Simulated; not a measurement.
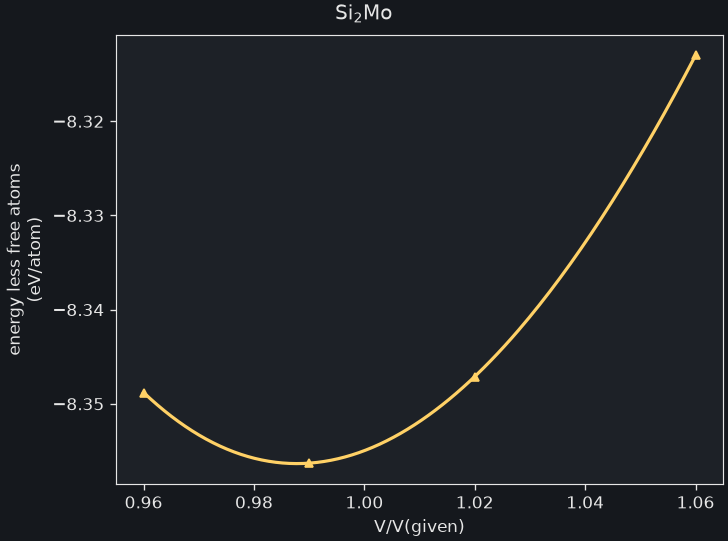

Plotted: energy less free atoms against V/V(given) for Si₂Mo, space group I4/mmm (No. 139).

Starting cell:
```xyz
3
Lattice="-1.6000 1.6000 3.9305 1.6000 -1.6000 3.9305 1.6000 1.6000 -3.9305" Properties=species:S:1:pos:R:3 pbc="T T T"
Si    0.0000    0.0000    2.6177
Si    0.0000    0.0000    5.2433
Mo    0.0000    0.0000    0.0000
```

How it was computed, with an electronic-structure code: periodic Kohn-Sham DFT of a crystal at fixed atoms, scaled to the stated factor times the given cell; pressure positive in compression, energy less spherical unpolarised free atoms. Level: PBEsol.

method all-electron LAPW; relativity scalar; k mesh 16×16×16; occupations Fermi–Dirac; smearing width 0.08 eV; basis error target 1 (meV/atom); nucleus Gaussian.

V(given) is 13.42 Å³/atom.

From this curve and the settings, what does the calculation give for the pressure at the same points?

The pressure falls from 6.7 GPa at V/V(given) 0.96 to −13.4 GPa at 1.06, and changes sign near 0.99.

```tsv
V/V(given)	pressure (GPa)
0.96	6.7
0.99	-0.5
1.02	-6.7
1.06	-13.4
```

Limits of the calculation: the atomic fractions, and in a volume scan the shape, are frozen while scaling, which makes layered, chain and framework solids too stiff.

Timing: 4 timed runs behind this (inputs of 3 atoms) took 93 s to 1.8 min of wall time each, on one thread of Arm Neoverse V2. Launch command: `dft run input.yaml --threads 1 --pin off --max-ram 4096MiB --backend cpu --events-out ev --progress --plain --runs-dir out`. The hosts were shared, and the program was a development build.
